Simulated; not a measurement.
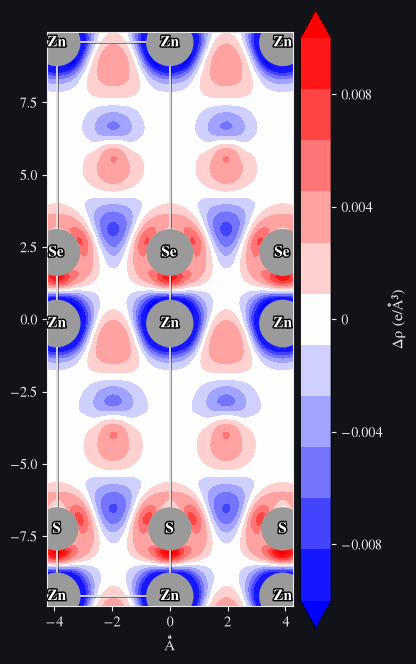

Zn$_{2}$SeS: difference of two self-consistent densities at the same geometry, ρ(r2SCAN) − ρ(PBE), on the (100) plane of the conventional cell. Grey discs cover the cores, where the PAW densities can't be compared. Cores are masked to 0.8 Å (Zn), 0.8 Å (Se) and 0.7 Å (S).

Space group R3m. The cell comes from a database of computed structures, not from a measurement.

Both runs: unnamed code, scalar-relativistic, plane waves and PAW, same cutoff, k-points and PAW files (made with PBE).

```xyz
12
Lattice="3.9075 0.0000 0.0000 -1.9537 3.3840 0.0000 0.0000 0.0000 19.1510" Properties=species:S:1:pos:R:3 pbc="T T T"
Zn    0.0000    0.0000    0.0716
Zn    1.9538    1.1280    6.4554
Zn    0.0000    2.2560   12.8390
Zn    0.0000    2.2560    3.1224
Zn    0.0000    0.0000    9.5062
Zn    1.9538    1.1280   15.8897
Se    0.0000    2.2560    5.5766
Se    0.0000    0.0000   11.9603
Se    1.9538    1.1280   18.3439
S     0.0000    0.0000    2.4006
S     1.9538    1.1280    8.7842
S     0.0000    2.2560   15.1679
```

> What differs between the two levels of theory?

Against PBE, and outside the masked cores, the largest gain lies at the edge of the masked core of S, and the largest loss lies at the edge of the masked core of Zn.
- Bader charges are Zn +0.77 to +0.86, Se −0.75 and S −0.88 e with PBE and Zn +0.85 to +0.94, Se −0.84 and S −0.96 e with r2SCAN.
- At this volume the pressure is 2 GPa with PBE and 0 GPa with r2SCAN.
- The gap on the mesh is 1.49 eV with PBE and 2.04 eV with r2SCAN.

Time and hardware: of two timed runs behind this (inputs of 4 atoms), the shorter took 78 s of wall time and the longer 1.7 min, on one thread of Arm Neoverse V1. Launch command: `dft run input.yaml --threads 1 --pin off --max-ram 2560MiB --backend cpu --events-out ev --progress --plain --runs-dir out`. The hosts were shared with other jobs. The program was a development build.
